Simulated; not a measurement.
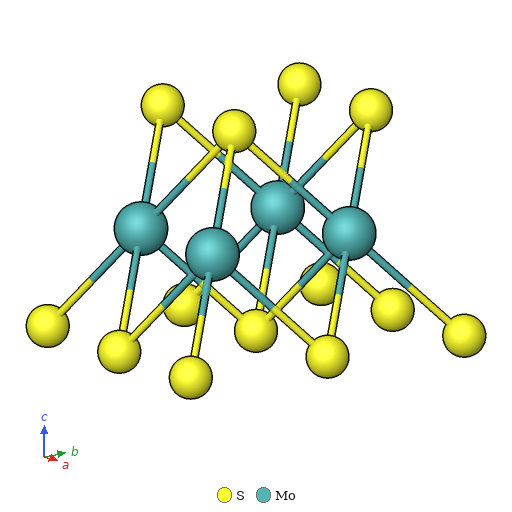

System: MoS₂ (a slab or sheet, periodic in two directions). The picture shows the slab (repeated in the plane, vacuum cut away).

The given structure:
```xyz
3
Lattice="3.1357 0.0000 0.0000 -1.5678 2.7156 0.0000 0.0000 0.0000 32.4116" Properties=species:S:1:pos:R:3 pbc="T T T"
S     0.0000    0.0000   14.5975
Mo    1.5679    0.9052   16.2058
S     0.0000    1.8104   17.8141
```

Calculation: two copies of the given sheet stacked at its own cell, the upper one shifted in fractions of a and b and turned or not by 180 degrees, heights relaxed, the binding energy counts from two free sheets, negative where bound, plane waves with PAW datasets, Γ-centred k mesh. Level: PBE with D3(BJ), no spin polarisation.

- wave cutoff: 420 eV
- k mesh: 18×18×1
- occupations: Gaussian
- smearing width: 0.1 eV
- boundary: isolated

Key: 1 = shift (0, 0); 2 = shift (0.333, 0.667); 3 = shift (0.667, 0.333); 4 = shift (0.5, 0); 5 = turned, shift (0, 0); 6 = turned, shift (0.333, 0.667); 7 = turned, shift (0.667, 0.333); 8 = turned, shift (0.5, 0).

Describe the result: the binding energy of the bilayer in each stacking.

The lowest is no. 3, at −39.19 meV/Å²; the next, no. 5, is 0.81 meV/Å² higher. In rising order: no. 3 (−39.19), no. 5 (−38.38), no. 7 (−38.38), no. 1 (−35.06), no. 4 (−29.14), no. 8 (−28.67), no. 2 (−24.07), no. 6 (−23.72), in meV/Å². The distance between centres, in Å, is 5.972 for no. 1, 6.589 for no. 2, 5.941 for no. 3, 6.307 for no. 4, 5.907 for no. 5, 6.611 for no. 6, 5.907 for no. 7 and 6.325 for no. 8.

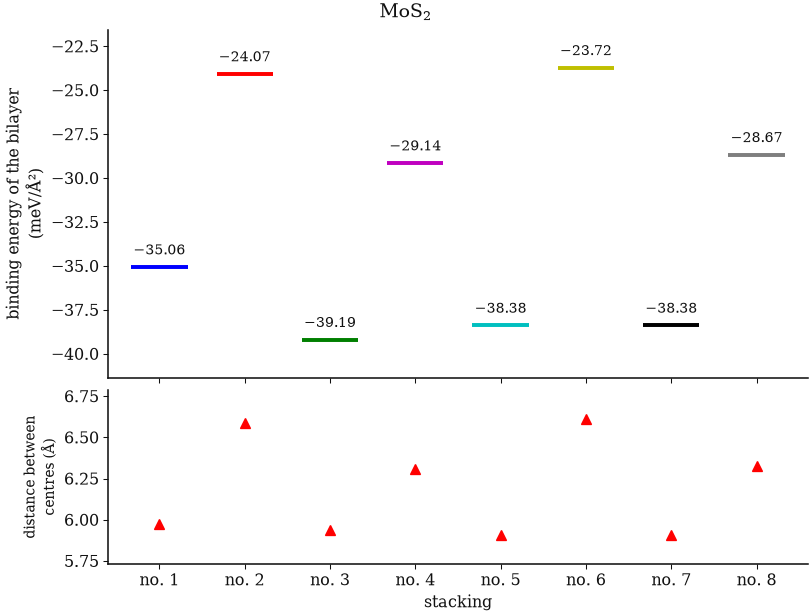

Limits of the calculation: symmetry narrowed by constraints; xc potential rough in thin density.

Wall times: PBE+D3(BJ) cell relaxation (3 atoms), 29 s; PBE+D3(BJ) relaxation (8 runs, 6 atoms), 2.2 to 7.5 min each. They ran on 2 threads of Arm Neoverse V1. Launch command: `dft run input.yaml --threads 2 --pin off --max-ram 5120MiB --backend cpu --events-out ev --progress --plain --runs-dir out`. Each time covers all that its run computed. The hosts were shared, and the program was a development build.
